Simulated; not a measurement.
Structure data:

```xyz
16
Lattice="9.3610 0.0000 0.0000 0.0000 9.3610 0.0000 0.0000 0.0000 9.3610" Properties=species:S:1:pos:R:3 pbc="T T T"
Cs    2.3402    7.0207    7.0207
Cs    2.3402    2.3402    7.0207
Cs    4.6805    0.0000    0.0000
Bi    0.0000    0.0000    0.0000
Cs    2.3402    2.3402    2.3402
Cs    2.3402    7.0207    2.3402
Cs    4.6805    4.6805    4.6805
Bi    0.0000    4.6805    4.6805
Cs    7.0207    7.0207    2.3402
Cs    7.0207    2.3402    2.3402
Cs    0.0000    0.0000    4.6805
Bi    4.6805    0.0000    4.6805
Cs    7.0207    2.3402    7.0207
Cs    7.0207    7.0207    7.0207
Cs    0.0000    4.6805    0.0000
Bi    4.6805    4.6805    0.0000
```

**Give a crystallographic description of this input.**

The structure is one of Cs₃Bi. It is face-centred cubic, space group Fm-3m (No. 225). Prototype: D0₃ (BiF₃ or Fe₃Al type). In the cell are 12 Cs, 4 Bi, which makes 4 formula units. Around each Bi lie 14 Cs at 4.05 to 4.68 Å. The bonds build a three-dimensional framework.

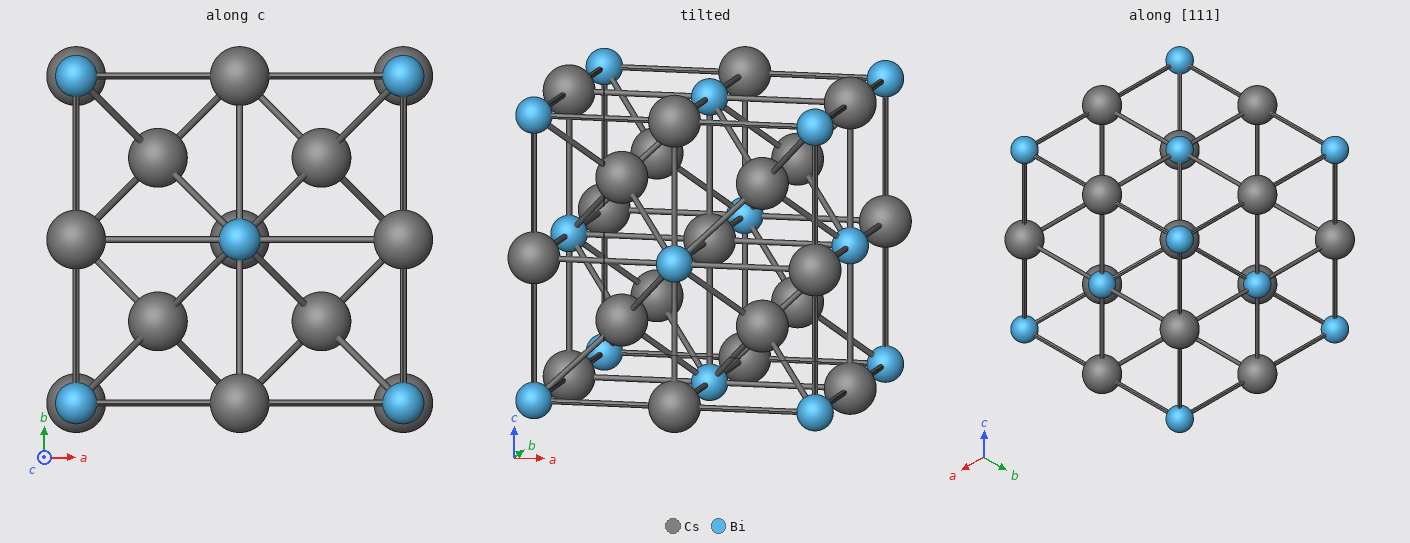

The figure gives a ball-and-stick picture of the atoms, viewed along the c axis, slightly off an axis and along [111]. The lines enclose the conventional unit cell; boundary atoms appear with their images. Colours: caesium grey, bismuth blue.

Provenance: a structure listed in the Materials Project. Earlier steps of the study may have refined or changed the cell and positions. The program was used for an electronic-structure calculation on it.

The run behind this (4 atoms in its input) took 5 min on 2 threads of Intel Xeon 6975P-C (Granite Rapids), with a peak memory of 1.8 GiB. Launch command: `dft run input.yaml --threads 2 --pin off --max-ram 2211MiB --backend cpu --events-out ev --progress --plain --runs-dir out`. The host was shared, and the program was a development build.
